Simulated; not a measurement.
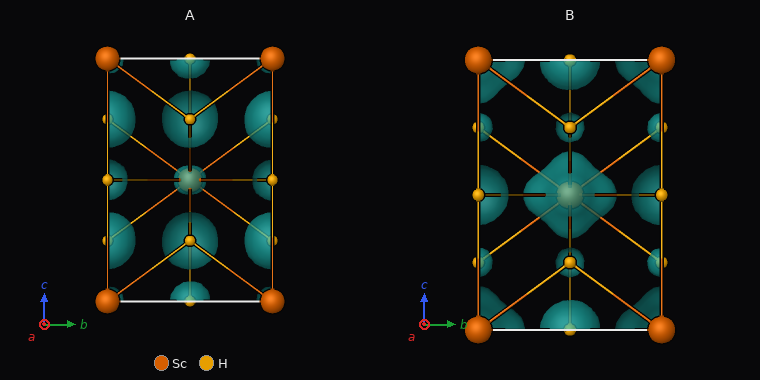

ScH3: densities of the states in two energy windows, as isosurfaces (each at a level of its own) in the conventional cell.

Space group I4/mmm. The cell comes from a database of computed structures, not from a measurement.

Method: DFT r2SCAN, scalar-relativistic, plane waves, PAW.

Core electrons are frozen (PAW), so the fields are smoothed inside the atomic spheres.

Q: The windows, about the Fermi level, are −7.9 to −4.0 eV and −1.2 to 0.0 eV. Which panel shows which?

A: Panel A: −7.9 to −4.0 eV, the middle third of the occupied valence band, mainly H 1s (60 %) and Sc 3d (35 %).
Panel B: −1.2 to 0.0 eV, the filled states just under the Fermi level, mainly Sc 3d (65 %) and H 1s (35 %).
The characters are Löwdin shares on a minimal set of atomic orbitals.

Run time: 16 s on 1 thread of Arm Neoverse N1 (shared host), peak memory 0.42 GiB.
